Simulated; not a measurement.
# PbSe: what the fields show

```
Pb Se
1.0
     2.89840    2.89840    0.00000
    -3.06709    3.06709    0.00000
     0.00000    0.00000    6.13417
Pb Se
2 2
Cartesian
  0.0000 0.0000 0.0000
  -0.0843 2.9827 3.0671
  -0.0843 2.9827 0.0000
  0.0000 0.0000 3.0671
```

Space group Immm; changed on purpose from its base cell (engineering shear strain xy -0.0550, equal normal strain along x and y -0.0275); computed pressure about 3 GPa in this cell.

All numbers below come from DFT PBE+D3(BJ), scalar-relativistic, plane waves, PAW.

Core electrons are frozen (PAW), and the valence fields are smoothed inside the atomic spheres.

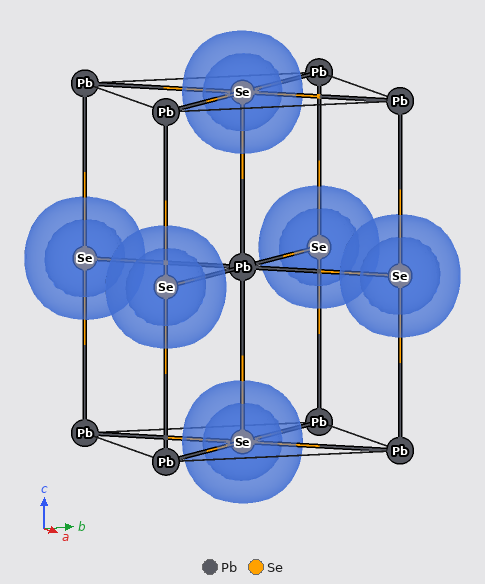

Figure 1. Isosurface of the electron localisation function at 0.75 (blue), seen slightly off an axis. Core shells and regions of very low density are left out. Sticks mark near contacts.

> Identify the bonds, lone pairs and shells in this picture.

The surface consists of two regions wrapped around Se (the valence shell of each), counted in one cell of 4 atoms. Regions shared between cells count once. Profiles from the grid: Pb–Se (2.98 Å): the ELF is about 0.30 at the midpoint. Pb–Se (3.07 Å): the ELF is about 0.30 at the midpoint.

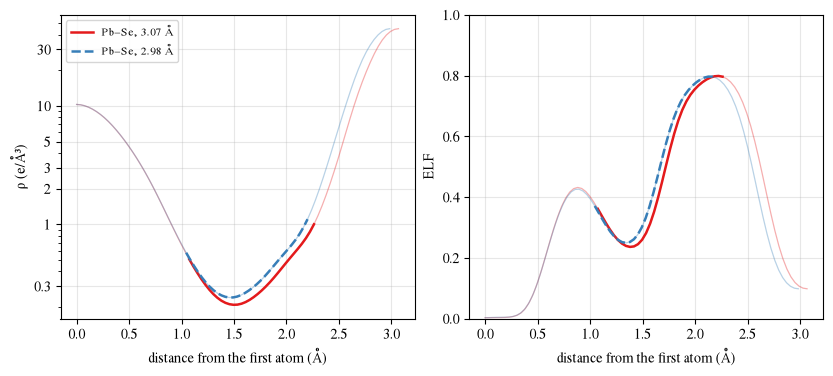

Figure 2. Valence electron density and electron localisation function along straight lines between neighbouring atoms. Thin, pale parts lie inside the atomic spheres.

> What can be read from the curves?

Pb–Se (3.07 Å): the density is about 0.21 e/Å³ at the midpoint; the ELF is about 0.30 at the midpoint.
Pb–Se (2.98 Å): ρ is about 0.24 e/Å³ halfway; the ELF is about 0.30 at the midpoint.

> Does the calculation make it a metal, or give it a gap?

It has no gap at the Fermi level in this calculation.

The PBE+D3(BJ) single point behind this (2 atoms in its input) took 6.3 s on one thread of Intel Xeon Platinum 8559C (Emerald Rapids). Command: `dft run input.yaml --threads 1 --pin off --max-ram 2048MiB --backend cpu --events-out ev --progress --plain --runs-dir out`. The host was shared with other jobs. The program was a development build.
